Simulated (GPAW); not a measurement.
System: FeO, space group I4/mmm (No. 139).

Input of the run:
```
from ase.eos import EquationOfState
from ase.io import Trajectory, read
from ase.units import GPa
from gpaw import GPAW, PW

atoms = read('POSCAR')
atoms.set_initial_magnetic_moments([3.0, 0.0])

traj = Trajectory('eos.traj', 'w')
volumes, energies = [], []
for x in [0.94, 0.96, 0.98, 1.0, 1.02, 1.04, 1.06]:
    a = atoms.copy()
    a.set_cell(atoms.cell * x**(1 / 3), scale_atoms=True)
    calc = GPAW(mode=PW(800),
                xc='PBE',
                kpts={'size': (12, 12, 12), 'gamma': True},
                occupations={'name': 'fermi-dirac', 'width': 0.05},
                nbands=17,
                convergence={'density': 1e-05, 'energy': 1e-05},
                maxiter=150,
                txt=f'eos-{x:.2f}.txt')
    a.calc = calc
    energies.append(a.get_potential_energy(force_consistent=True))
    volumes.append(a.get_volume())
    p = -a.get_stress()[:3].mean() / GPa
    calc.write(f'eos-{x:.2f}.gpw')
    traj.write(a)
    print(f'{x:.2f} {volumes[-1]:10.4f} A^3 {energies[-1]:14.6f} eV {p:9.3f} GPa', flush=True)

v0, e0, B = EquationOfState(volumes, energies, eos='birchmurnaghan').fit()
print(f'V0 = {v0:.4f} A^3, E0 = {e0:.6f} eV, B0 = {B / GPa:.2f} GPa')
```

Run as:
```bash
OMP_NUM_THREADS=1 python run.py
```

Computed with GPAW 26.7.0: PAW DFT in plane waves, on a grid or in atomic orbitals, collinear spins; energies at scaled volumes of the given cell, shape and fractions fixed, counted from the fit's minimum, third-order Birch-Murnaghan fit. Level: PBE, collinear spin.

```tsv
setting	value
k mesh	12×12×12
occupations	Fermi–Dirac
smearing width	0.05 eV
potentials	GPAW PAW data sets (gpaw data 1.2.1)
wave cutoff	800 eV
program settings	basis pw
```

What does the calculation give for the energy, pressure and cell moment against volume? The volume takes the values 10.05, 10.27, 10.48, 10.70, 10.91, 11.12, 11.34 Å³/atom.

A third-order Birch–Murnaghan fit gives V0 = 10.23 Å³/atom, B0 = 184 GPa and B′ = 4.7. The energy is 1.73 meV/atom at volume 10.05 Å³/atom and 56.88 meV/atom at 11.34 Å³/atom; the lowest computed point is at volume 10.27 Å³/atom (0.11 meV/atom), and no other minimum shows. The pressure falls from 2.60 GPa at volume 10.05 Å³/atom to −15.42 GPa at 11.34 Å³/atom, and changes sign near 10.19 Å³/atom. The cell moment stays at about 4.00 μB.

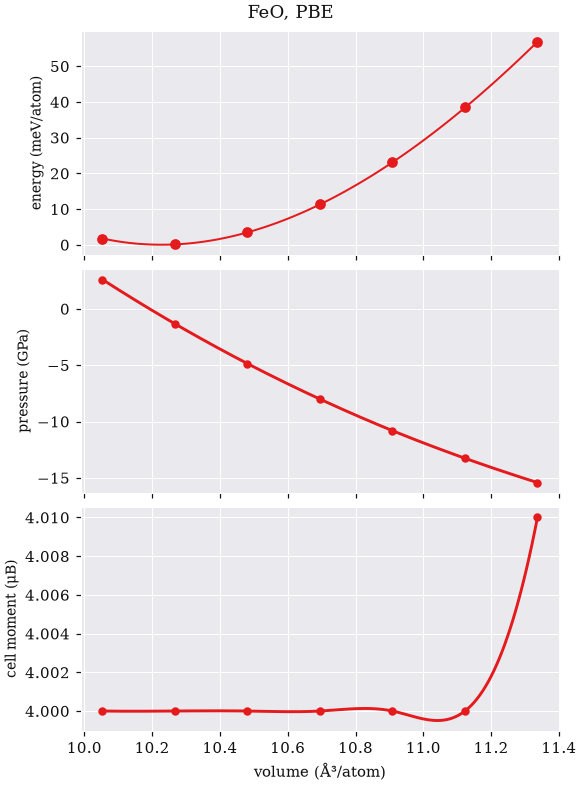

Keep in mind: the atomic fractions, and in a volume scan the shape, are frozen while scaling, which makes layered, chain and framework solids too stiff.

The PBE equation of state behind this (2 atoms in its input) took 17 min of wall time on one thread of Arm Neoverse V1. The host was shared, so the time is rough.
